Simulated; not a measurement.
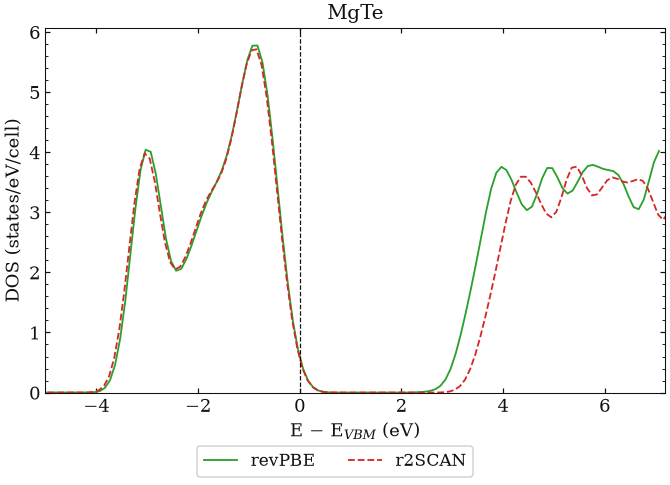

Total densities of states of wurtzite MgTe, space group P6_3mc (No. 186), 4 atoms in the cell (a = 4.520 Å, c = 7.330 Å (hexagonal axes)), by two methods on the same cell. The DOS curves are built from the levels of the k mesh with Gaussians 0.55 eV wide, which also blur the band edges; ripples of that width can come from the mesh. Each is counted from its own valence-band top.

What changes from one method to the other?

revPBE gives a gap of 2.71 eV and r2SCAN gives a gap of 3.27 eV.

Settings. revPBE: built-in PAW, no spin polarisation, no spin-orbit coupling, 7×7×4 k mesh, 420 eV cutoff, Fermi-Dirac smearing of 0.05 eV. r2SCAN: built-in PAW, no spin polarisation, no spin-orbit coupling, 7×7×4 k mesh, 500 eV cutoff, Fermi-Dirac smearing of 0.05 eV.

Gaps are the smallest over all k points computed. Spin-orbit coupling is left out, which matters for Te. The PAW data sets were made with another functional. LDA, GGA and most meta-GGA functionals understate gaps.

Wall time of the runs with 4 atoms in the input: revPBE band structure, 35 s; r2SCAN band structure, 35 s. They ran on one thread of Intel Xeon at 2.3 GHz. Each time covers all that its run computed. The hosts were shared, so the times are rough. The program was a development build.
